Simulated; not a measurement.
LiNbO3: several calculations on one system

**1. Relaxation**

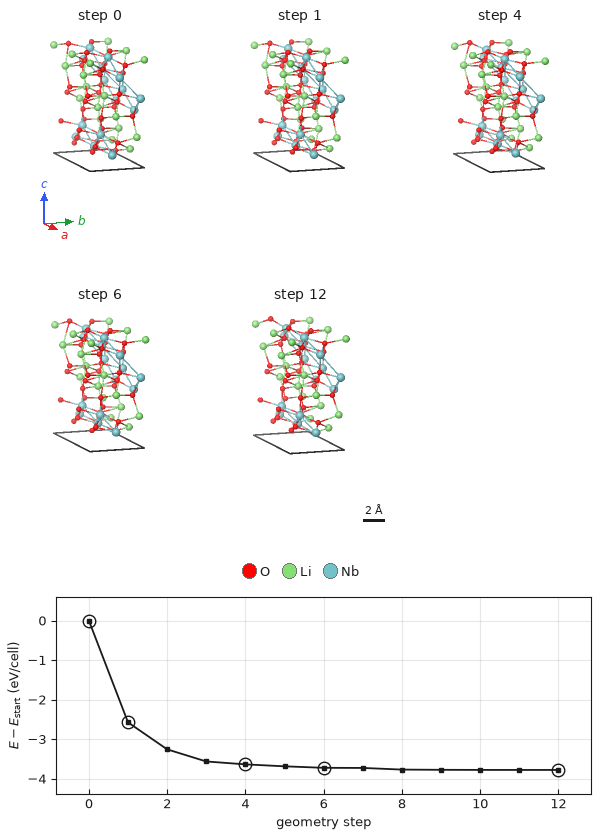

Frames of a relaxation of a slab of composition LiNbO$_{3}$ (cut from the R-3 phase), marked on the history of the run. The picture is a ball-and-stick view of the 2 × 1 repeat of the cell, outlined in the plane, without the vacuum (origin shifted), seen slightly off an axis.

Case: (0 1 2) slab, atoms relaxed. The slab is the (0 1 2) face of LiNbO3.

These are results of DFT PBEsol, scalar-relativistic, plane waves, PAW, not measurements. (plane-wave cutoff 420 eV; k-point mesh 5 × 5 × 1; occupations gaussian; smearing width 0.05 eV; no spin polarisation; dipole correction; atoms relaxed in a fixed cell; force threshold 0.02 eV/Å; at most 60 steps)

Describe the path.

Over 12 geometry steps the energy falls by 3.777 eV per cell of the calculation. Largest force component: 5 eV/Å at the start, 0.0076 eV/Å at the end. The largest moves relative to the layer's centre, 0.43 Å, are those of Nb atoms. Largest moves by element: Nb 0.43 Å, O 0.41 Å, Li 0.35 Å. The cell doesn't change. Near-neighbour distances that change, for instance: Li–O 2.239 → 2.831 Å, Nb–O 2.120 → 1.777 Å, Li–O 2.239 → 2.579 Å, Nb–O 2.120 → 1.871 Å. Bond angles that change, for instance: O–Li–O 90.9° → 111.1°, O–Li–O 88.2° → 105.7°, O–Li–O 160.3° → 144.8°. The run took 4.4 min on 4 threads of Intel(R) Xeon(R) 6975P-C (Granite Rapids) (shared host), peak memory 2.6 GiB. From step 0 to 1: Nb atoms move most (0.19 Å), energy −2.573 eV per cell of the calculation. From step 1 to 4: Nb and Li atoms move most (0.22 Å), energy −1.062 eV per cell of the calculation. From step 4 to 6: O atoms move most (0.14 Å), energy −87.2 meV per cell of the calculation. From step 6 to 12: O atoms move most (0.23 Å), energy −53.9 meV per cell of the calculation.

```
step  E − E(0), meV/atom  largest force component, eV/Å
   0                0.00                         5.0091
   1              -85.77                         1.8973
   2             -108.52                         1.7040
   3             -118.74                         0.4677
   4             -121.18                         0.2828
   5             -122.82                         0.2268
   6             -124.09                         0.1848
   7             -124.19                         0.3205
   8             -125.58                         0.1024
   9             -125.78                         0.0488
  10             -125.86                         0.0208
  11             -125.88                         0.0251
  12             -125.89                         0.0076
```

**2. Relaxation**

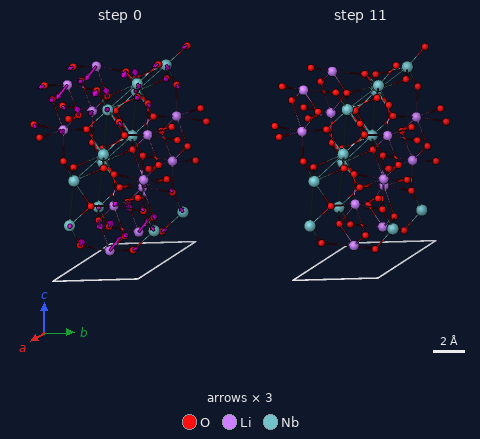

The structure of a slab of composition LiNbO$_{3}$ (cut from the R-3 phase) before (left) and after (right) a relaxation, at one scale. The purple arrows give the displacements, 3 times their true length.

A ball-and-stick model of the 2 × 1 repeat of the cell, outlined in the plane, without the vacuum (origin shifted), seen slightly off an axis.

Case: (1 0 1) slab, atoms relaxed. The slab is the (1 0 1) face of LiNbO3.

These are results of DFT PBEsol, scalar-relativistic, plane waves, PAW, not measurements.

The input:
```yaml
crystal:
  lattice:
    - [5.1951977261, 0.0, 0.0]
    - [-2.5975988631, 4.9596543376, 0.0]
    - [0.0, 0.0, 27.3418994528]
  atoms:
    - { symbol: O, position: [0.8395395116, 0.4202766347, 0.2743042784] }
    - { symbol: Li, position: [0.1233299596, 0.2466599192, 0.2871974654] }
    - { symbol: O, position: [0.2764780549, 0.948774182, 0.3093212582] }
    - { symbol: Nb, position: [0.8340534891, 0.6681069783, 0.3204901077] }
    - { symbol: O, position: [0.4371164786, 0.5288534181, 0.3363879321] }
    - { symbol: O, position: [0.8371933395, 0.0197662181, 0.3499141442] }
    - { symbol: Nb, position: [0.440256329, 0.8805126579, 0.3658119686] }
    - { symbol: O, position: [0.9978317632, 0.5998454542, 0.3769808181] }
    - { symbol: Li, position: [0.1509798585, 0.301959717, 0.3991046109] }
    - { symbol: O, position: [0.4347703065, 0.1283430015, 0.4119977979] }
    - { symbol: O, position: [0.4766944207, 0.6945864528, 0.4311532403] }
    - { symbol: Li, position: [0.7604848686, 0.5209697373, 0.4440464272] }
    - { symbol: O, position: [0.9136329639, 0.2230840001, 0.46617022] }
    - { symbol: Nb, position: [0.4712083982, 0.9424167964, 0.4773390695] }
    - { symbol: O, position: [0.0742713877, 0.8031632362, 0.493236894] }
    - { symbol: O, position: [0.4743482485, 0.2940760362, 0.506763106] }
    - { symbol: Nb, position: [0.077411238, 0.154822476, 0.5226609305] }
    - { symbol: O, position: [0.6349866723, 0.8741552723, 0.53382978] }
    - { symbol: Li, position: [0.7881347676, 0.5762695351, 0.5559535728] }
    - { symbol: O, position: [0.0719252155, 0.4026528196, 0.5688467597] }
    - { symbol: O, position: [0.1138493297, 0.9688962709, 0.5880022021] }
    - { symbol: Li, position: [0.3976397777, 0.7952795554, 0.6008953891] }
    - { symbol: O, position: [0.550787873, 0.4973938182, 0.6230191819] }
    - { symbol: Nb, position: [0.1083633072, 0.2167266145, 0.6341880314] }
    - { symbol: O, position: [0.7114262967, 0.0774730543, 0.6500858558] }
    - { symbol: O, position: [0.1115031576, 0.5683858543, 0.6636120679] }
    - { symbol: Nb, position: [0.7145661471, 0.4291322941, 0.6795098923] }
    - { symbol: O, position: [0.2721415813, 0.1484650904, 0.6906787418] }
    - { symbol: Li, position: [0.4252896766, 0.8505793532, 0.7128025346] }
    - { symbol: O, position: [0.7090801246, 0.6769626377, 0.7256957216] }
basis:
  ecutwfc: 420
kpoints:
  mp_grid: { grid: [6, 6, 1] }
hamiltonian:
  xc: pbesol
scf:
  occupations: { method: gaussian, width: 0.05 }
output:
  forces: true
  eigenvalues: true
relax:
  adjacent_minimum: "off"
  f_tol: 0.02
  max_steps: 60
efield:
  axis: 3
  dipole_correction: true
  ramp_width: 0.04
```

Launched with:
```bash
dft run input.yaml --threads 4 --pin off --max-ram 10240MiB --backend cpu --events-out ev --progress --plain --runs-dir out
```

Q: Describe what moved and what it gained.

A: The largest moves relative to the layer's centre, 0.46 Å, are those of Li2 and Li29. Li2 goes at 51° to the normal (+c side). By element the largest moves are Li 0.46 Å, O 0.34 Å, Nb 0.16 Å. The cell doesn't change. Near-neighbour distances that change, for instance: Li22–O25 2.138 → 2.602 Å, Li2–O6 2.239 → 1.920 Å, Li2–O5 2.138 → 1.928 Å, Li9–O11 2.239 → 2.089 Å. Among the angles between lasting bonds that change: O5–Li2–O6 90.9° → 109.3°, Li2–O6–Nb4 87.3° → 105.5°, Nb4–O5–Li9 136.2° → 125.3°. Over 11 geometry steps the energy falls by 1.565 eV per cell of the calculation. Largest force component: 3.3 eV/Å at the start, 0.0066 eV/Å at the end.

**3. A change**

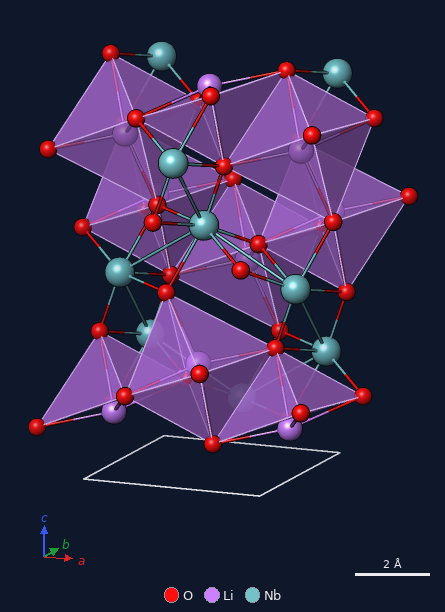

This is a (0 1 2) slab of LiNbO₃ as cut from the relaxed bulk. A polyhedral model of the cell of the calculation, outlined in the plane, without the vacuum, seen slightly off an axis.

The calculation used DFT PBEsol, scalar-relativistic, plane waves, PAW. (plane-wave cutoff 420 eV; occupations gaussian; no spin polarisation) The k-mesh is chosen for each cell (6×6×6, 5×5×1). Smearing widths differ between the runs.

The variant: The atoms of the slab are relaxed at the bulk's in-plane cell.

What does the calculation give for the changed structure?

Answer. The surface energy (mean of the two faces) falls from 2.06 to 1.02 J/m². The top spacing, between the LiNbO2 and O2 planes, goes from 0.98 to 0.92 Å (−5.6 %), the bottom one (LiNbO2 to O2) from 0.98 to 0.92 Å (−5.6 %). The top plane rumples by 0.94 Å. The cell stays as it was. The largest moves relative to the layer's centre, 0.43 Å, are those of Nb atoms. By element the largest moves are Nb 0.43 Å, O 0.41 Å, Li 0.35 Å. Among the bonded contacts that change: Li–O 2.239 → 2.043 to 2.831 Å, Nb–O 2.120 → 1.777 to 2.160 Å, Nb–O 1.886 → 1.874 to 2.110 Å, Li–O 2.138 → 1.955 to 2.287 Å.

The changed structure in the same view:

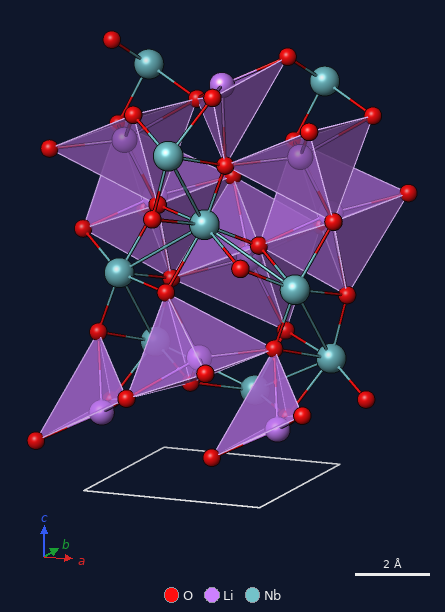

**4. A change**

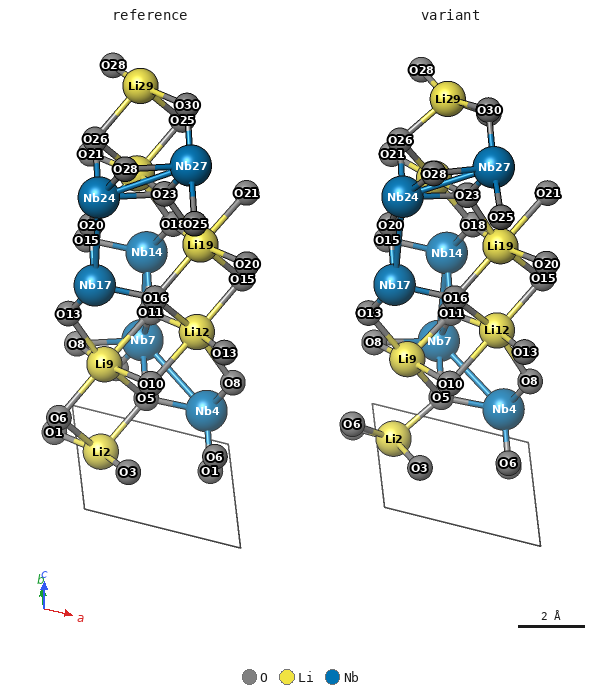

Left: a (1 0 1) slab of LiNbO$_{3}$ as cut from the relaxed bulk. Right: the same structure after one change, at the same scale. A ball-and-stick model of the cell of the calculation, outlined in the plane, without the vacuum, seen from a free direction.

Computed with DFT PBEsol, scalar-relativistic, plane waves, PAW. Set-up: plane-wave cutoff 420 eV; occupations gaussian; no spin polarisation. The k-mesh is chosen for each cell (6×6×6, 6×6×1). Smearing widths differ between the runs.

The atoms of the slab are relaxed at the bulk's in-plane cell.

### And its effect?

The surface energy (mean of the two faces) falls from 1.27 to 0.79 J/m². The top spacing, between the O and Li planes, goes from 0.35 to 0.58 Å (+64.6 %), the bottom one (O to Li) from 0.35 to 0.58 Å (+64.6 %). The cell stays as it was. The largest moves relative to the layer's centre, 0.46 Å, are those of Li atoms. By element the largest moves are Li 0.46 Å, O 0.34 Å, Nb 0.16 Å. Some distances before and after: Li–O 2.138 → 1.928 to 2.602 Å, Li–O 2.239 → 1.920 to 2.344 Å, Nb–O 1.886 → 1.760 to 1.932 Å, Nb–O 2.120 → 2.033 to 2.159 Å.
